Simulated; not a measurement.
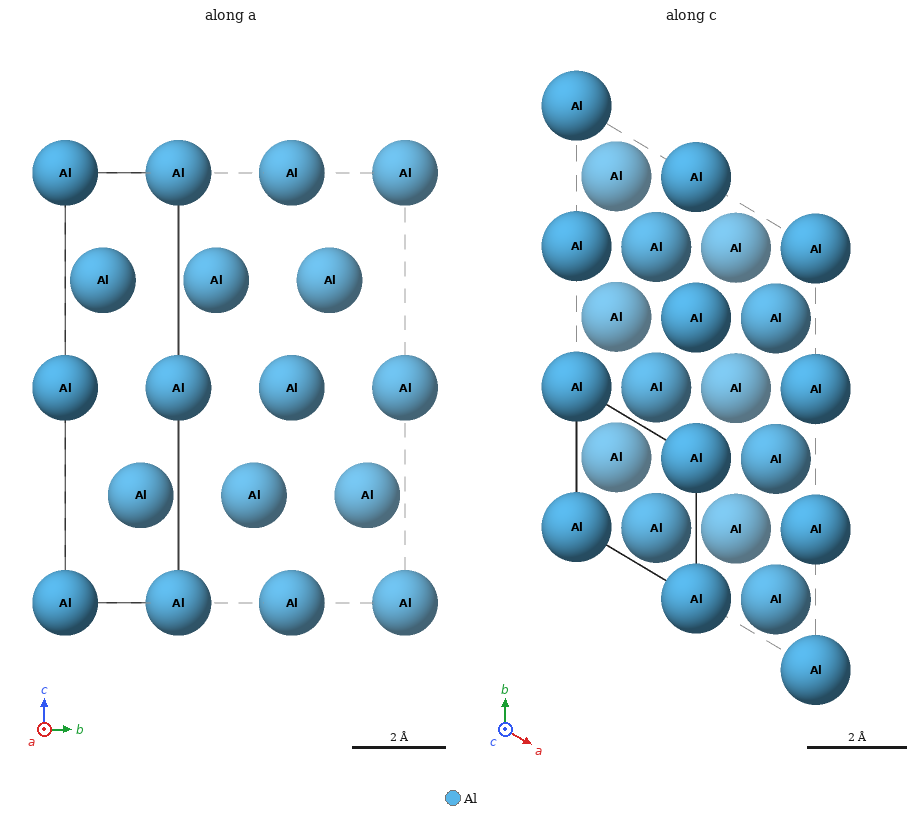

An orthographic spheres-only view of the structure, along the a axis and along the c axis. The drawing covers 2×3×1 cells, and the solid lines enclose one unit cell.

Al, a = 2.84 Å, b = 2.86 Å, c = 9.32 Å, α = 90.00°, β = 90.00°, γ = 120.86°.

All computed values are from the program, DFT PBEsol, scalar-relativistic, plane waves, PAW. Settings: a 420 eV plane-wave basis, an 18×18×6 mesh of k-points, Gaussian smearing of 0.15 eV, no spin polarisation.

Predict the gap.

Answer. No gap: in this calculation bands cross the Fermi level.

What is the pressure at this volume?

Answer. The computed pressure is 0.0 GPa, close to zero. The stress isn't hydrostatic: its largest component is 0.7 GPa in size.

It goes back to a structure listed in the Materials Project. The cell was then strained or its atoms displaced on purpose. It was the input of a calculation with the program.

Cost: the PBEsol single point behind this (4 atoms in its input) took 67 s of wall time on one thread of Intel Xeon at 2.5 GHz (Skylake/Cascade Lake), with a peak memory of 0.86 GiB. The host was shared, so the time is rough. The program was a development build.
